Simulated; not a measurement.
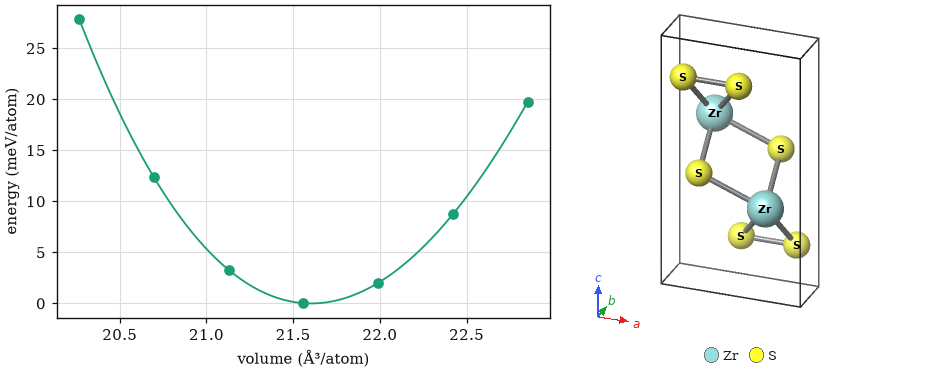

Plotted: energy against volume for ZrS₃, space group P2_1/m (No. 11). The conventional cell is drawn beside the plot.

The given structure:
```yaml
crystal:
  lattice:
    - [5.17848, 0.00000, 0.00000]
    - [0.00000, 3.65162, 0.00000]
    - [-1.18822, 0.00000, 9.12082]
  atoms:
    - { symbol: Zr, position: [0.71524, 0.25000, 0.34821] }
    - { symbol: Zr, position: [0.28476, 0.75000, 0.65179] }
    - { symbol: S, position: [0.47662, 0.75000, 0.17619] }
    - { symbol: S, position: [0.52338, 0.25000, 0.82381] }
    - { symbol: S, position: [0.76214, 0.75000, 0.55279] }
    - { symbol: S, position: [0.23786, 0.25000, 0.44721] }
    - { symbol: S, position: [0.12574, 0.25000, 0.82409] }
    - { symbol: S, position: [0.87426, 0.75000, 0.17591] }
```

Computed with an electronic-structure code: plane-wave DFT, no spin polarisation; energies at scaled volumes of the given cell, shape and fractions fixed, counted from the fit's minimum, third-order Birch-Murnaghan fit. Level: r2SCAN.

k mesh 5×7×3; occupations Fermi–Dirac; smearing width 0.05 eV; potentials built-in PAW; wave cutoff 500 eV; density cutoff 2000 eV.

This calculation gives: equilibrium volume 21.60 Å³/atom and bulk modulus 96.6 GPa.

Now the level changes from r2SCAN to PBEsol. The second calculation uses wave cutoff 420.0 eV. What happens?

The equilibrium volume falls from 21.60 to 21.01 Å³/atom (−2.7 %) and the bulk modulus hardly changes (96.6 and 97.7 GPa).

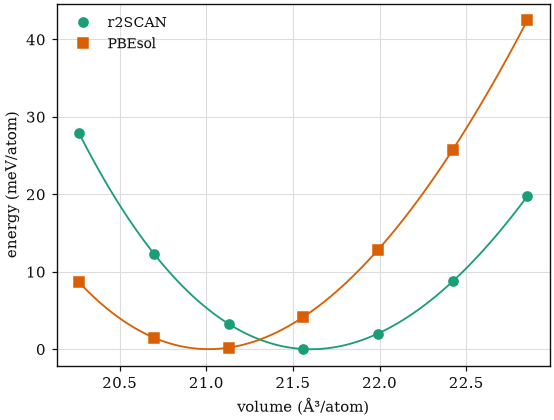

The two results together.

For both, limits of the calculation: the atomic fractions, and in a volume scan the shape, are frozen while scaling, which makes layered, chain and framework solids too stiff.

V0 and the bulk modulus come from third-order Birch–Murnaghan fits.

Wall time of the runs with 8 atoms in the input: PBEsol single point (7 runs), 3.6 to 5.5 s each; r2SCAN single point (7 runs), 7.6 to 14 s each; PBEsol equation of state, 29 s; r2SCAN equation of state, 69 s. They ran on 4 threads of Arm Neoverse V1. Each time covers all that its run computed. The hosts were shared with other jobs. The program was a development build.
